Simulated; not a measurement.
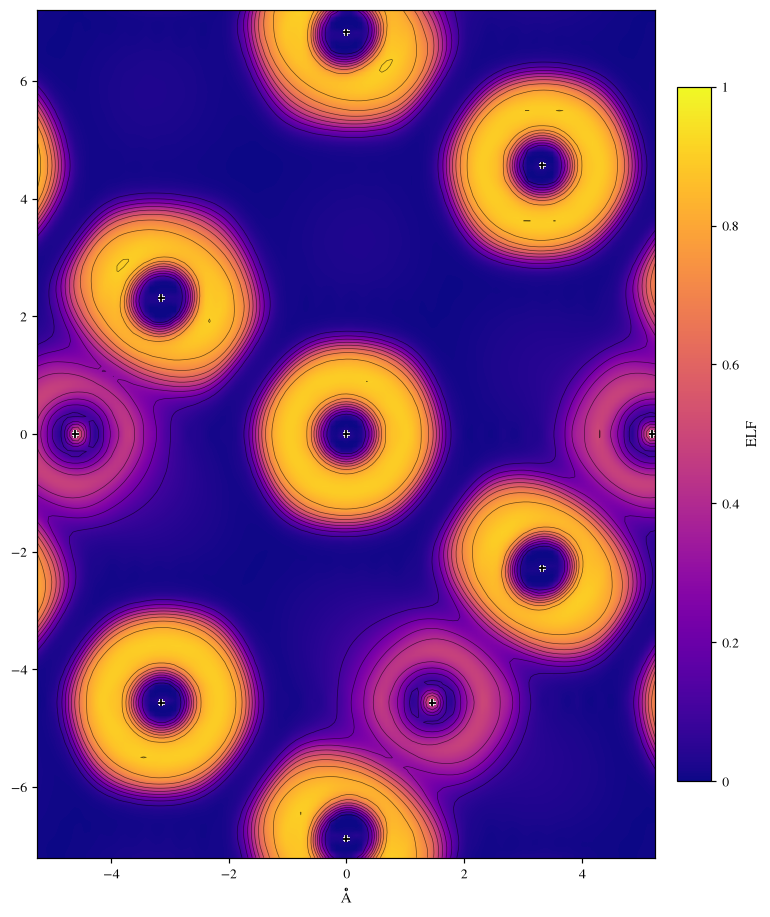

The ELF on a plane through atoms (crosses mark nuclei in the plane).

Theory: DFT PBEsol, scalar-relativistic, plane waves, PAW.

Candidates:
A. Cs3Bi2Br9, a = 7.91 Å, b = 7.91 Å, c = 9.81 Å, α = 90.00°, β = 90.00°, γ = 120.00°. Space group P-3m1.
B. ZnS, a = 3.78 Å, b = 3.78 Å, c = 6.21 Å, α = 90.00°, β = 90.00°, γ = 120.00°. Space group P6₃mc; a generated structure, not necessarily the stable one.

Q: Which candidate gave the map?

A: Candidate A: Cs3Bi2Br9 on the (110) plane of the conventional cell, which holds Cs, Bi and Br. Bi–Br (2.73 Å): the ELF is about 0.40 at the midpoint and 0.30 at its lowest between the atoms. Cs–Br (3.90 Å): the ELF is about 0.05 at the midpoint; a largely ionic contact.

Run times: two timed runs behind this (inputs of 4 to 14 atoms) took 42 s of wall time each, on 2 to 4 threads of Intel Xeon at 2.1 GHz (Emerald Rapids). The hosts were shared, so the times are rough. The program was a development build.
